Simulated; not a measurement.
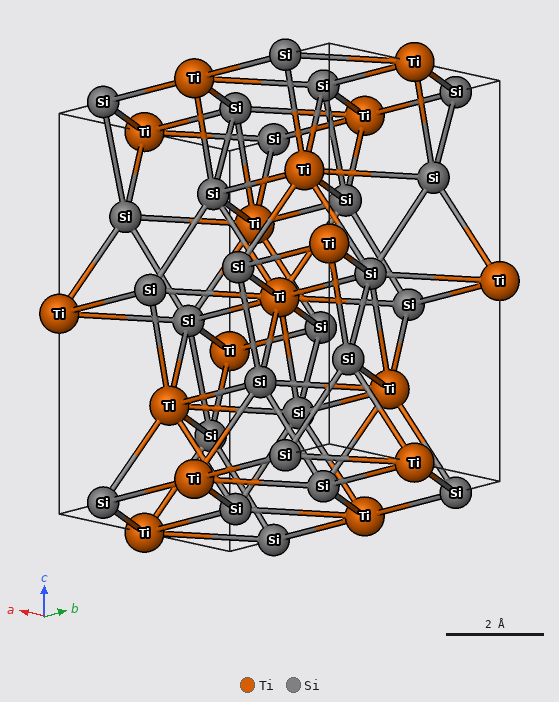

The structure (ball-and-stick view of the cell 4 times as large as that of the calculation, set on its symmetry axes, seen at an oblique angle). An atom can appear more than once, as a periodic image.

## Single-point calculation of TiSi₂

The run: single-point calculation of TiSi₂ (Fddd, 6 atoms in the cell). Method and program: DFT r2SCAN, scalar-relativistic, plane waves, PAW, no spin polarisation.

The structure derives from an entry of the Crystallography Open Database. It belongs to a series of runs on one base structure; here: bulk in the cell of the (0 1 0) plane.

## The input
```yaml
crystal:
  lattice:
    - [4.7806857144, 0.0, 0.0]
    - [-2.3903428572, 4.2581108938, 0.0]
    - [2.3903428572, 0.0, 4.1159871612]
  atoms:
    - { symbol: Ti, position: [0.25, 0.5, 0.5] }
    - { symbol: Ti, position: [0.5, 0.0, 0.0] }
    - { symbol: Si, position: [0.9126699721, 0.5, 0.1746600558] }
    - { symbol: Si, position: [0.5873300279, 0.5, 0.8253399442] }
    - { symbol: Si, position: [0.8373300279, 0.0, 0.3253399442] }
    - { symbol: Si, position: [0.1626699721, 0.0, 0.6746600558] }
basis:
  ecutwfc: 500
kpoints:
  mp_grid: { grid: [8, 8, 9] }
hamiltonian:
  xc: r2scan
scf:
  occupations: { method: gaussian, width: 0.1 }
output:
  forces: true
  stress: true
  eigenvalues: true
  write_density: true
  write_potential: true
  elf: true
  volumetric_format: npy
```

Run on 2 threads of AMD EPYC (Zen 3), 32 GiB of memory available, shared host.

Launch command:
```bash
dft run input.yaml --threads 2 --pin off --max-ram 5120MiB --backend cpu --events-out ev --progress --plain --runs-dir out
```

## Output
```
Warning: crystal.symmetry: narrowed to the stabiliser of the k-point mesh — unitary ops 8 → 4; excluded 4 operations that carry a point of the 8×8×9 mesh (shift [0, 0, 0]) off the mesh (the run samples exactly the mesh kpoints.mp_grid names, as under crystal.symmetry.detect: false, and its converged state has the mesh's symmetry, not the crystal's; ε∞, the Born charges and the force constants of a linear response (`dielectric:` by the response, `phonons.method: dfpt`) are averaged over those of the crystal's operations that the state keeps within a tolerance, where `mesh_tensors`, `unaveraged_element` or `gamma_mean_max_change_ev_ang2` stands beside them; a row that `dielectric.field_direction` solves alone is averaged likewise, with nothing beside; a Γ-centred mesh of equal divisions is mapped onto itself by every operation and keeps the whole group, as does a half-shifted one under kpoints.further_shifts: images)
Engine: dft, x86_64-unknown-linux-gnu
Pseudopotentials: kind: paw
Pseudopotential: Ti, paw, valence charge 12, recommended cutoff 500 eV (meta_gga), Ti.paw
Pseudopotential: Si, paw, valence charge 4, recommended cutoff 500 eV (meta_gga), Si.paw
Functional definition: r2SCAN
  parameter k0 = 0.174
  parameter k1 = 0.065
  parameter a1 = 4.9479
  exchange = r2scan_x(k0 = k0, k1 = k1, a1 = a1)
  correlation = r2scan_c
Crystal: 6 atoms, lattice volume = 83.788 Å³
Basis set: ecut = 500 eV, 2129 PW (Γ), exchange–correlation on 144×144×144 points (64 copies of the dense FFT grid, shifted against one another)
Bands: 26, of which v1, the nominal top of the filled ones, is band 20 counted from 1 (19 counted from 0)
Symmetry: 4 space group operations
k-points: 165 of 576
Non-local potential: Ti, projectors of the file, l = 0: 3, l = 1: 2, l = 2: 3, l = 3: 1
Non-local potential: Si, projectors of the file, l = 0: 2, l = 1: 2, l = 2: 2
PAW form: soft (Blöchl's): semilocal exchange-correlation on the pseudo side does not see the compensation charge
PAW frozen core: Ti, regenerated for the run's functional (the file was generated under x = pbe(κ = 0.804, μ = 0.2195149727645171), c = pbe(β = 0.06672455060314922))
PAW frozen core: Si, regenerated for the run's functional (the file was generated under x = pbe(κ = 0.804, μ = 0.2195149727645171), c = pbe(β = 0.06672455060314922))
PAW one-centre angular grid: Ti, 590 points (default); XC on 160 Gauss nodes
PAW one-centre angular grid: Si, 302 points (default); XC on 160 Gauss nodes
Initial density: superposition of atomic densities (neutral atoms: chi_scale 0, normalization atom), corrected by the library's trained network
Initial wavefunctions: pseudopotential atomic-orbital guess
Functional: x = r2scan, c = r2scan; τ floored in thin density (d = 2e-4 eV/Å³)
SCF iter   1: F=—  HF=-7568.079623 eV  |F-HF|=—  |Δ(HF+E_count)|=         —  Δρ=9.28e-3  dr2=6.08e-2  dr2_τ=5.07e-2  ethr=1.77e-3  ⟨swp⟩=6.1  Hψ=21575  notcnv=0  defer=2
preconditioner: auto → Kerker (q_TF=auto, 2.412 Å⁻¹)  [metal: Δε(μ)=0.017 eV  Ē_g=6.908 eV  σ=0.100 eV  W_gap=0.10  n_scr=16 (ndim 8)  ℏωp=19.9 eV  f_vac=0.000  D(μ)=1.56/eV (n_scr^D=12)]
SCF iter   2: F=—  HF=-7568.195847 eV  |F-HF|=—  |Δ(HF+E_count)|=   1.16e-1  Δρ=3.99e-3  dr2=1.31e-2  dr2_τ=8.97e-4  ethr=1.52e-4  ⟨swp⟩=2.0  Hψ=9486  notcnv=0  defer=224
SCF iter   3: F=—  HF=-7568.196330 eV  |F-HF|=—  |Δ(HF+E_count)|=   4.83e-4  Δρ=2.40e-3  dr2=4.66e-3  dr2_τ=6.67e-5  ethr=3.27e-5  ⟨swp⟩=1.0  Hψ=4066  notcnv=0  defer=224
SCF iter   4: F=—  HF=-7568.196188 eV  |F-HF|=—  |Δ(HF+E_count)|=   1.42e-4  Δρ=2.09e-4  dr2=3.24e-5  dr2_τ=8.09e-7  ethr=1.16e-5  ⟨swp⟩=2.0  Hψ=6043  notcnv=0  defer=224
SCF iter   5: F=—  HF=-7568.196203 eV  |F-HF|=—  |Δ(HF+E_count)|=   1.53e-5  Δρ=3.66e-5  dr2=7.79e-7  dr2_τ=5.67e-8  ethr=8.11e-8  ⟨swp⟩=2.2  Hψ=6540  notcnv=0  defer=224
SCF iter   6: F=-7568.196204 eV  HF=-7568.196204 eV  |F-HF|=5.16e-9  |Δ(HF+E_count)|=   3.47e-7  Δρ=8.44e-6  dr2=5.35e-8  dr2_τ=9.96e-10  ethr=2.50e-10  ⟨swp⟩=13.0  Hψ=29789  notcnv=0
SCF 1 converged in 6 iterations: F = -7568.196204 eV  dr2 = 5.35e-8
  greatest PAW one-centre occupation: 1.002 electrons in one spin orbital (limit 2), on the Ti atom at site 1 (counted from 0), in its partial waves of l = 1
SCF converged after 6 iterations
Free energy (F): -7568.196204 eV
Harris-Foulkes:  -7568.196204 eV  (|F-HF|=5.16e-9)
Internal energy: -7568.188252 eV  (E = F + TS)
E sigma→0 (E₀):  -7568.192228 eV
Entropy (-TS):   -0.007952 eV (-1.325 meV/atom)
Fermi energy:    12.704552 eV
--- Per-component energies (eV) ---
  E_band       = -244.503850
  E_kinetic    = 720.512118
  E_local      = -2014.268453  (includes V_loc(G=0)·N_el)
  E_nonlocal   = 111.461513
  E_hartree    = 879.224558
  E_xc         = -399.423303
  E_vxc        = -476.770934  (∫ρ·V_xc dr)
  E_paw        = -4191.498916  (= ΣΔE_a)
  E_vpaw       = -370.871753  (= ΣTr[D̂ρ^β])
  E_aug_tail   = 0.000202  (compensation charges beyond the density's cutoff)
  E_vtau       = 26.988251  (kinetic-family band-sum trace: ∫τ·v_τ [+ j·A + Jᵃ·Aᵃ] dr)
  E_ewald      = -2673.383324
  E_core_change = -0.812646  (= ΣΔE_core)
  E_smearing   = -0.007952  (= −TS)
  E_closure    = -0.000000  (closes the sum)
  Σ components = -7568.196204   (vs F -7568.196204, Δ=0.00e0)
--- Forces (eV/Å), atoms counted from 1 ---
  atom   1  Ti     0.00000000     0.00121727     0.00000000
  atom   2  Ti     0.00000000    -0.00121727     0.00000000
  atom   3  Si     0.00265257    -0.00133535    -0.01524519
  atom   4  Si    -0.00265257    -0.00133535     0.01524519
  atom   5  Si    -0.00265257     0.00133535     0.01524519
  atom   6  Si     0.00265257     0.00133535    -0.01524519
  max |Σ_I F_I| component: 0.00e0 eV/Å
--- Stress (GPa, compression-positive) ---
       -0.108233       0.000000      -0.127417
        0.000000      -0.008757       0.000000
       -0.127417       0.000000       0.028241
  P = ⅓ Tr σ = -0.0296 GPa (-0.296 kbar)
--- Band table (eV; the first three rows and the last of 165) ---
  k-point 0: bands = ["-45.9616", "-45.9312", "-21.2929", "-21.2770", "-21.2029", "-21.1876", "-21.1592", "-21.1576", "-0.6980", "5.6442", "6.6909", "6.8885", "7.2871", "8.6255", "8.7790", "9.9070", "10.2504", "10.3650", "10.6688", "11.1209", "11.7013", "14.9552", "16.0499", "16.3405", "16.3426", "16.3465"]
  k-point 1: bands = ["-45.9607", "-45.9321", "-21.2914", "-21.2740", "-21.2087", "-21.1856", "-21.1618", "-21.1571", "-0.5853", "5.2284", "6.1122", "6.9229", "8.4244", "8.4350", "8.5234", "9.8746", "10.4848", "10.6226", "10.8008", "10.9510", "11.5765", "14.8260", "16.0585", "16.1630", "16.2092", "16.3744"]
  k-point 2: bands = ["-45.9580", "-45.9347", "-21.2870", "-21.2651", "-21.2221", "-21.1800", "-21.1737", "-21.1542", "-0.2517", "4.0869", "6.2082", "7.0272", "7.8600", "8.2876", "9.6460", "9.8375", "10.6337", "10.9259", "11.0597", "11.1111", "11.4112", "14.5793", "15.9937", "15.9982", "16.0269", "16.2770"]
  k-point 164: bands = ["-45.9558", "-45.9366", "-21.3003", "-21.2859", "-21.2089", "-21.1963", "-21.1543", "-21.1486", "0.9778", "3.7736", "4.2716", "5.9739", "7.3663", "7.5179", "9.4113", "9.5820", "11.2511", "12.1393", "12.7856", "13.0856", "13.1456", "14.2652", "14.3454", "14.9062", "15.2742", "15.6906"]
```

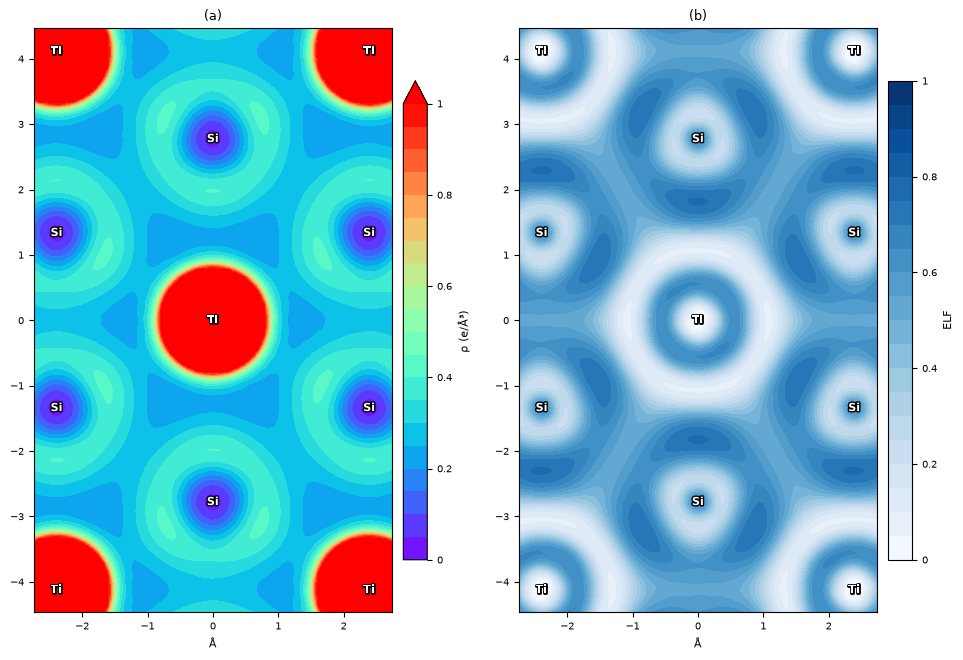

(a) valence charge density (pseudo); (b) electron localisation function on the (001) plane of the conventional cell. Atoms in the plane: Ti and Si. Ti–Si (2.74 Å): ρ is about 0.27 e/Å³ halfway; the ELF is about 0.40 at the midpoint. Away from the nuclei the density in this plane falls to 0.21 e/Å³ at its lowest. The strong features right at Ti lie inside the PAW spheres (semicore, d or f shells) and say nothing about bonding. The fields are those of the smooth PAW valence density.

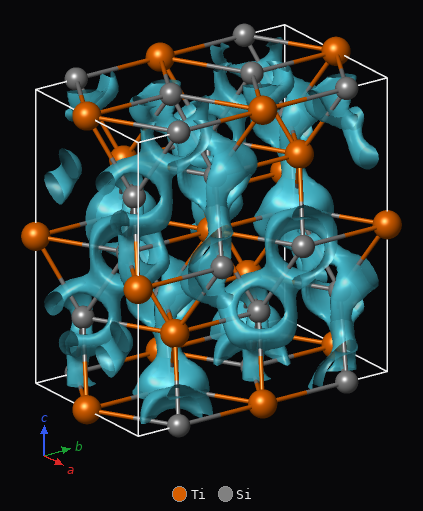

Isosurface of the electron localisation function at 0.7 (cyan), seen at an oblique angle. Only the valence region is drawn (cores and ρ < 0.01 e/Å³ removed). Sticks mark near contacts. The outline is the cell set on symmetry axes. The ELF exceeds this value in channels that run through the cell in one direction, counted in one cell of 24 atoms.  Values along some short contacts: Ti–Si (2.55 Å): the ELF is about 0.40 at the midpoint.

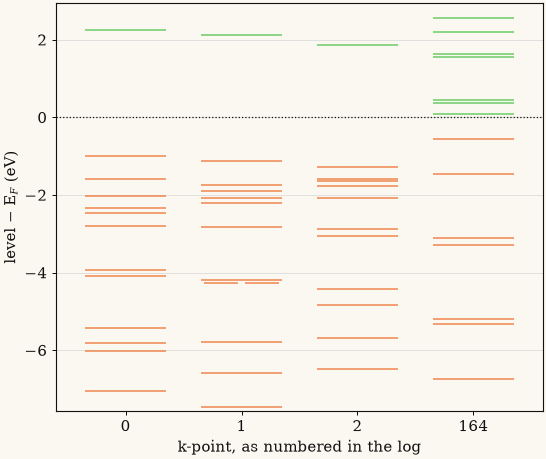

Kohn–Sham levels near the Fermi level (dotted) at the few k-points that the log prints; levels within 0.02 eV of each other stand side by side. The system is metallic on the full mesh.

## Key numbers

| quantity | value |
| --- | --- |
| outcome | converged |
| space group (tolerance 0.01 Å) | Fddd (70) |
| electrons treated | 40 |
| free energy | −7568.1962 eV |
| Fermi energy | 12.705 eV |
| gap on the k-point mesh | none (metallic) |
| pressure | −0.03 GPa |
| largest force (length of the vector) | 0.016 eV/Å |
| wall time | 20 s (CPU time 40 s) |
| peak memory | 0.83 GiB |

Warnings of the run: the k-point mesh lowers the symmetry that the run can use.
